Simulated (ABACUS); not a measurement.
Band-structure run of CdTe

The run: band-structure run of CdTe (F-43m, 2 atoms in the cell). Method and program: Kohn-Sham DFT of a periodic cell, PBE, SG15 ONCV 1.2 PBE, no spin polarisation (ABACUS 3.10.1).

The structure derives from an entry of the Crystallography Open Database. It belongs to a series of runs on one base structure; here: bands on the converged density.

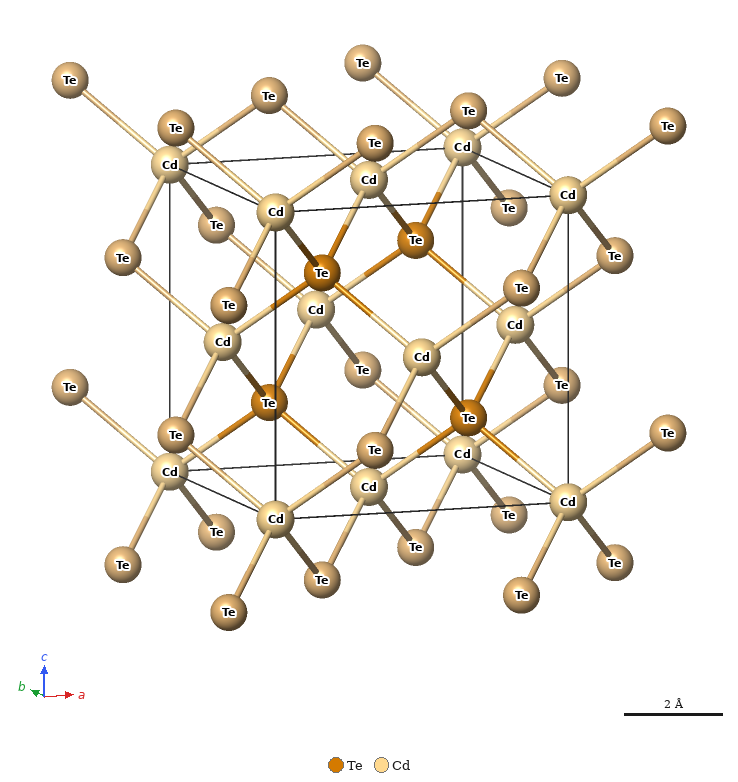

Figure 1. The input geometry (ball-and-stick view of the cell 4 times as large as that of the calculation, set on its symmetry axes, seen slightly off an axis; neighbours outside the cell are drawn fainter). Near neighbours in the crystal (not all of them lie inside the picture): Te has 4 Cd at 2.78 Å; Cd has 4 Te at 2.78 Å.

## Results in brief

- outcome: converged
- space group (tolerance 0.01 Å): F-43m (216)
- electrons treated: 36
- Fermi energy of the self-consistent step: 10.253 eV
- gap on the band path: 0.30 eV
- hardware: 4 threads of AMD EPYC (Zen 4), 16 GiB of memory available, shared host
- wall time: 0.61 s (CPU time 2.1 s)
- peak memory: 0.4 GiB

## Notes

Settings chosen away from the usual ones: bands on the converged density. The settings depart from the standard set-up of this series, which can bear on the numbers. Points of doubt noted for this run: home made orbitals.

## The input
```
INPUT_PARAMETERS
suffix              CdTe
calculation         nscf
basis_type          lcao
pseudo_dir          ./
orbital_dir         ./
symmetry            -1
dft_functional      pbe
ecutwfc             103.0
pseudo_rcut         10
nspin               1
nbands              19
ks_solver           genelpa
smearing_method     fd
smearing_sigma      0.00367493
scf_thr             1e-07
scf_nmax            100
mixing_type         broyden
mixing_beta         0.7
init_chg            file
out_band            1
```

## File STRU
```
ATOMIC_SPECIES
Te 127.6000 Te_ONCV_PBE-1.2.upf
Cd 112.4140 Cd_ONCV_PBE-1.2.upf

NUMERICAL_ORBITAL
Te_confined-atom_8au_1s1p1d.orb
Cd_confined-atom_7au_2s1p1d.orb

LATTICE_CONSTANT
1.8897261246

LATTICE_VECTORS
0.0000000000 3.2050000000 3.2050000000
3.2050000000 0.0000000000 3.2050000000
3.2050000000 3.2050000000 0.0000000000

ATOMIC_POSITIONS
Direct

Te
0.0
1
0.2500000000 0.2500000000 0.2500000000 1 1 1

Cd
0.0
1
0.0000000000 0.0000000000 0.0000000000 1 1 1
```

## File KPT
```
K_POINTS
12
Line
0.00000000 0.00000000 0.00000000 10 // G
0.50000000 0.00000000 0.50000000 10 // X
0.50000000 0.25000000 0.75000000 10 // W
0.37500000 0.37500000 0.75000000 10 // K
0.00000000 0.00000000 0.00000000 10 // G
0.50000000 0.50000000 0.50000000 10 // L
0.62500000 0.25000000 0.62500000 10 // U
0.50000000 0.25000000 0.75000000 10 // W
0.50000000 0.50000000 0.50000000 10 // L
0.37500000 0.37500000 0.75000000 1 // K
0.62500000 0.25000000 0.62500000 10 // U
0.50000000 0.00000000 0.50000000 1 // X
```

Launch command:
```bash
OMP_NUM_THREADS=1 mpirun -np 4 abacus > log
```

## Log
```
ABACUS v3.10.1

               Atomic-orbital Based Ab-initio Computation at UStc

 ------------------------------------------------------------------------------------

 READING GENERAL INFORMATION
                           global_out_dir = OUT.CdTe/
                           global_in_card = INPUT
                               pseudo_dir = ./
                              orbital_dir = ./
                                    DSIZE = 4
                                    GSIZE = 1

 READING UNITCELL INFORMATION
                                    ntype = 2
                  lattice constant (Bohr) = 1.88973
              lattice constant (Angstrom) = 1

 READING ATOM TYPE 1
                               atom label = Te
                      L=0, number of zeta = 1
                      L=1, number of zeta = 1
                      L=2, number of zeta = 1
             number of atom for this type = 1

 READING ATOM TYPE 2
                               atom label = Cd
                      L=0, number of zeta = 2
                      L=1, number of zeta = 1
                      L=2, number of zeta = 1
             number of atom for this type = 1

                        TOTAL ATOM NUMBER = 2
DIRECT COORDINATES
    atom                   x                   y                   z     mag                  vx                  vy                  vz
taud_Te1            0.2500000000        0.2500000000        0.2500000000  0.0000        0.0000000000        0.0000000000        0.0000000000
taud_Cd1            0.0000000000        0.0000000000        0.0000000000  0.0000        0.0000000000        0.0000000000        0.0000000000

                          Volume (Bohr^3) = 444.335
                             Volume (A^3) = 65.8436

 Lattice vectors: (Cartesian coordinate: in unit of a_0)
                   +0              +3.205              +3.205
               +3.205                  +0              +3.205
               +3.205              +3.205                  +0
 Reciprocal vectors: (Cartesian coordinate: in unit of 2 pi/a_0)
            -0.156006           +0.156006           +0.156006
            +0.156006           -0.156006           +0.156006
            +0.156006           +0.156006           -0.156006
 The esolver type has been set to : ksdft_lcao

                PAO radial cut off (Bohr) = 10

 Read in pseudopotential file is Te_ONCV_PBE-1.2.upf
                     pseudopotential type = NC
          exchange-correlation functional = PBE
                 nonlocal core correction = 0
                        valence electrons = 16
                                     lmax = 2
                           number of zeta = 0
                     number of projectors = 6
                           L of projector = 0
                           L of projector = 0
                           L of projector = 1
                           L of projector = 1
                           L of projector = 2
                           L of projector = 2
                PAO radial cut off (Bohr) = 10

 Read in pseudopotential file is Cd_ONCV_PBE-1.2.upf
                     pseudopotential type = NC
          exchange-correlation functional = PBE
                 nonlocal core correction = 0
                        valence electrons = 20
                                     lmax = 2
                           number of zeta = 0
                     number of projectors = 6
                           L of projector = 0
                           L of projector = 0
                           L of projector = 1
                           L of projector = 1
                           L of projector = 2
                           L of projector = 2
     initial pseudo atomic orbital number = 0

 SETUP THE ELECTRONS NUMBER
            electron number of element Te = 16
      total electron number of element Te = 16
            electron number of element Cd = 20
      total electron number of element Cd = 20
            AUTOSET number of electrons:  = 36
                           occupied bands = 18
                                   NLOCAL = 19
                                   NBANDS = 19
                                   NBANDS = 19
                                   NLOCAL = 19

%%%%%%%%%%%%%%%%%%%%%%%%%%%%%%%%%%%%%%%%%%%%%%%%%%%%%%%%%%%%%%%%%%%%%%%%%%%%%%%%%%%%%%%%%%%%%%%%%%%%%%%%%%
 Warning: the number of valence electrons in pseudopotential > 6 for Te: [Kr] 4d10 5s2 5p4
 Warning: the number of valence electrons in pseudopotential > 12 for Cd: [Kr] 4d10 5s2
 Pseudopotentials with additional electrons can yield (more) accurate outcomes, but may be less efficient.
 If you're confident that your chosen pseudopotential is appropriate, you can safely ignore this warning.
%%%%%%%%%%%%%%%%%%%%%%%%%%%%%%%%%%%%%%%%%%%%%%%%%%%%%%%%%%%%%%%%%%%%%%%%%%%%%%%%%%%%%%%%%%%%%%%%%%%%%%%%%%

 SETUP THE PLANE WAVE BASIS
 energy cutoff for charge/potential (unit:Ry) = 412
            fft grid for charge/potential = [ 60, 60, 60 ]
                        fft grid division = [ 3, 3, 3 ]
        big fft grid for charge/potential = [ 20, 20, 20 ]
                                     nbxx = 2000
                                     nrxx = 54000

 SETUP PLANE WAVES FOR CHARGE/POTENTIAL
                    number of plane waves = 62847
                         number of sticks = 2077

 PARALLEL PW FOR CHARGE/POTENTIAL
     PROC   COLUMNS(POT)             PW
        1            519          15711
        2            520          15714
        3            519          15712
        4            519          15710
 --------------- sum -------------------
        4           2077          62847
                            number of |g| = 510
                                  max |g| = 37.2614
                                  min |g| = 0.194704

----------- Double Check Mixing Parameters Begin ------------
mixing_type: broyden
mixing_beta: 0.7
mixing_gg0: 1
mixing_gg0_min: 0.1
mixing_ndim: 8
----------- Double Check Mixing Parameters End ------------

 SETUP K-POINTS
                                    nspin = 1
                                   nkstot = 102
K-POINTS DIRECT COORDINATES
 KPOINTS    DIRECT_X    DIRECT_Y    DIRECT_Z  WEIGHT
       1  0.00000000  0.00000000  0.00000000  1.0000
       2  0.05000000  0.00000000  0.05000000  1.0000
       3  0.10000000  0.00000000  0.10000000  1.0000
       4  0.15000000  0.00000000  0.15000000  1.0000
       5  0.20000000  0.00000000  0.20000000  1.0000
       6  0.25000000  0.00000000  0.25000000  1.0000
       7  0.30000000  0.00000000  0.30000000  1.0000
       8  0.35000000  0.00000000  0.35000000  1.0000
       9  0.40000000  0.00000000  0.40000000  1.0000
      10  0.45000000  0.00000000  0.45000000  1.0000
      11  0.50000000  0.00000000  0.50000000  1.0000
      12  0.50000000  0.02500000  0.52500000  1.0000
      13  0.50000000  0.05000000  0.55000000  1.0000
      14  0.50000000  0.07500000  0.57500000  1.0000
      15  0.50000000  0.10000000  0.60000000  1.0000
      16  0.50000000  0.12500000  0.62500000  1.0000
      17  0.50000000  0.15000000  0.65000000  1.0000
      18  0.50000000  0.17500000  0.67500000  1.0000
      19  0.50000000  0.20000000  0.70000000  1.0000
      20  0.50000000  0.22500000  0.72500000  1.0000
      21  0.50000000  0.25000000  0.75000000  1.0000
      22  0.48750000  0.26250000  0.75000000  1.0000
      23  0.47500000  0.27500000  0.75000000  1.0000
      24  0.46250000  0.28750000  0.75000000  1.0000
      25  0.45000000  0.30000000  0.75000000  1.0000
      26  0.43750000  0.31250000  0.75000000  1.0000
      27  0.42500000  0.32500000  0.75000000  1.0000
      28  0.41250000  0.33750000  0.75000000  1.0000
      29  0.40000000  0.35000000  0.75000000  1.0000
      30  0.38750000  0.36250000  0.75000000  1.0000
[... 72 further k points ...]

           k-point number in this process = 102
       minimum distributed K point number = 102

[... K-POINTS CARTESIAN COORDINATES: 102 rows ...]

[... K-POINTS DIRECT COORDINATES: 102 rows ...]

 SETUP PLANE WAVES FOR WAVE FUNCTIONS
     energy cutoff for wavefunc (unit:Ry) = 103
              fft grid for wave functions = [ 60, 60, 60 ]
                    number of plane waves = 9305
                         number of sticks = 583

 PARALLEL PW FOR WAVE FUNCTIONS
     PROC   COLUMNS(POT)             PW
        1            145           2325
        2            146           2327
        3            146           2327
        4            146           2326
 --------------- sum -------------------
        4            583           9305

 SET NONLOCAL PSEUDOPOTENTIAL PROJECTORS
 SET NONLOCAL PSEUDOPOTENTIAL PROJECTORS
 max number of nonlocal projetors among all species is 6

 -------------------------------------------
 NONSELF-CONSISTENT
 -------------------------------------------

 SETUP SEARCHING RADIUS FOR PROGRAM TO SEARCH ADJACENT ATOMS
                  longest orb rcut (Bohr) = 8
   longest nonlocal projector rcut (Bohr) = 3.2
                     search radius (Bohr) = 22.4
              searching radius is (Bohr)) = 22.4
         searching radius unit is (Bohr)) = 1.89
                         PeriodicBoundary = 1
                        Radius(unit:lat0) = 11.9
                                   glayer = [ 5, 5, 5 ]
                             glayer_minus = [ 4, 4, 4 ]

Find the coordinate range of the input atom(unit:lat0).
                                  min_tau = [ -25.6, -25.6, -25.6 ]
                                  max_tau = [ 27.2, 27.2, 27.2 ]
                                BoxNumber = [ 9, 9, 9 ]

 SETUP EXTENDED REAL SPACE GRID FOR GRID INTEGRATION
                          real space grid = [ 60, 60, 60 ]
                 big cell numbers in grid = [ 20, 20, 20 ]
             meshcell numbers in big cell = [ 3, 3, 3 ]
                        extended fft grid = [ 23, 23, 23 ]
                dimension of extened grid = [ 67, 67, 67 ]
                            UnitCellTotal = 125
              Atom number in sub-FFT-grid = 2
    Local orbitals number in sub-FFT-grid = 19
                                ParaV.nnr = 7350
                                 init_chg = file
 try to read charge from file
 Read in the charge density: OUT.CdTe//CdTe-CHARGE-DENSITY.restart

 LCAO ALGORITHM --------------- ION=   1  ELEC=   1--------------------------------
[... levels at 102 k points of this process ...]

 Density error is 0.00000000000
----------------------------------------------------------
     Energy           Rydberg                 eV
----------------------------------------------------------
 E_KohnSham     -485.5276742109      -6605.9429059552
 E_KS(sigma->0) -485.5276087438      -6605.9420152299
 E_Harris       -485.5276742109      -6605.9429059552
 E_band         -52.9179425232       -719.9855447519
 E_one_elec     -304.3658559700      -4141.1099178399
 E_Hartree      156.0556437423       2123.2459599536
 E_xc           -46.5489126671       -633.3304479773
 E_Ewald        -290.6684183818      -3954.7467186408
 E_entropy(-TS) -0.0001309342        -0.0017814507
 E_descf        0.0000000000         0.0000000000
 E_exx          0.0000000000         0.0000000000
 E_Fermi        0.7543796461         10.2638616427
----------------------------------------------------------

 charge density convergence is achieved
 final etot is -6605.9429060 eV
 EFERMI = 10.263861643 eV

 STATE ENERGY(eV) AND OCCUPATIONS    NSPIN == 1
 1/102 kpoint (Cartesian) = 0.0000 0.0000 0.0000 (1950 pws)
       1       -94.1524      0.0196078
       2       -55.1671      0.0196078
       3       -55.1671      0.0196078
       4       -55.1671      0.0196078
       5       -24.6513      0.0196078
       6       -24.6513      0.0196078
       7       -24.6513      0.0196078
       8       -24.6255      0.0196078
       9       -24.6255      0.0196078
      10       -1.39045      0.0196078
      11      -0.113108      0.0196078
      12      -0.113108      0.0196078
      13      -0.113108      0.0196078
      14       0.111670      0.0196078
      15       0.111670      0.0196078
      16        10.0713      0.0192002
      17        10.0713      0.0192002
      18        10.0713      0.0192002
      19        10.3693     0.00212298

 2/102 kpoint (Cartesian) = 0.0000 0.015601 0.0000 (1954 pws)
       1       -94.1524      0.0196078
       2       -55.1672      0.0196078
       3       -55.1672      0.0196078
       4       -55.1672      0.0196078
       5       -24.6514      0.0196078
       6       -24.6513      0.0196078
       7       -24.6513      0.0196078
       8       -24.6255      0.0196078
       9       -24.6255      0.0196078
      10       -1.37624      0.0196078
      11      -0.109871      0.0196078
      12      -0.109871      0.0196078
      13     -0.0998954      0.0196078
      14       0.110648      0.0196078
      15       0.112289      0.0196078
      16        9.47983      0.0196078
      17        10.0210      0.0194567
      18        10.0210      0.0194567
      19        10.9507    2.12179e-08

 3/102 kpoint (Cartesian) = 0.0000 0.031201 0.0000 (1956 pws)
       1       -94.1524      0.0196078
       2       -55.1672      0.0196078
       3       -55.1672      0.0196078
       4       -55.1672      0.0196078
       5       -24.6515      0.0196078
       6       -24.6513      0.0196078
       7       -24.6513      0.0196078
       8       -24.6255      0.0196078
       9       -24.6254      0.0196078
      10       -1.33682      0.0196078
      11      -0.100389      0.0196078
      12      -0.100389      0.0196078
      13     -0.0583465      0.0196078
      14       0.108578      0.0196078
      15       0.114083      0.0196078
      16        8.77273      0.0196078
      17        9.87711      0.0195993
      18        9.87711      0.0195993
      19        11.6180    3.39115e-14

 4/102 kpoint (Cartesian) = 0.0000 0.046802 0.0000 (1961 pws)
       1       -94.1524      0.0196078
       2       -55.1672      0.0196078
       3       -55.1672      0.0196078
       4       -55.1672      0.0196078
       5       -24.6517      0.0196078
       6       -24.6513      0.0196078
       7       -24.6513      0.0196078
       8       -24.6255      0.0196078
       9       -24.6253      0.0196078
      10       -1.28123      0.0196078
      11     -0.0853531      0.0196078
      12     -0.0853531      0.0196078
      13      0.0117274      0.0196078
      14       0.113231      0.0196078
      15       0.116878      0.0196078
      16        8.08327      0.0196078
      17        9.65892      0.0196077
      18        9.65892      0.0196077
      19        12.2128    2.31149e-19

 5/102 kpoint (Cartesian) = 0.0000 0.062402 0.0000 (1967 pws)
       1       -94.1524      0.0196078
       2       -55.1672      0.0196078
       3       -55.1672      0.0196078
       4       -55.1672      0.0196078
       5       -24.6519      0.0196078
       6       -24.6512      0.0196078
       7       -24.6512      0.0196078
       8       -24.6255      0.0196078
       9       -24.6252      0.0196078
      10       -1.22196      0.0196078
      11     -0.0659307      0.0196078
      12     -0.0659307      0.0196078
      13      0.0605388      0.0196078
      14       0.120402      0.0196078
      15       0.184447      0.0196078
      16        7.42159      0.0196078
      17        9.39355      0.0196078
      18        9.39355      0.0196078
      19        12.6957    1.47936e-23

 6/102 kpoint (Cartesian) = 0.0000 0.078003 0.0000 (1980 pws)
       1       -94.1524      0.0196078
       2       -55.1672      0.0196078
       3       -55.1672      0.0196078
       4       -55.1672      0.0196078
       5       -24.6522      0.0196078
       6       -24.6511      0.0196078
       7       -24.6511      0.0196078
       8       -24.6255      0.0196078
       9       -24.6251      0.0196078
      10       -1.17037      0.0196078
      11     -0.0437539      0.0196078
      12     -0.0437539      0.0196078
      13      0.0603554      0.0196078
      14       0.124312      0.0196078
      15       0.356426      0.0196078
      16        6.79323      0.0196078
      17        9.11092      0.0196078
      18        9.11092      0.0196078
      19        13.0428    1.42741e-26

[... levels at 96 further k points ...]

 --------------------------------------------
 !FINAL_ETOT_IS -6605.942905955225 eV
 --------------------------------------------

 Output bands in file: OUT.CdTe/BANDS_1.dat
```
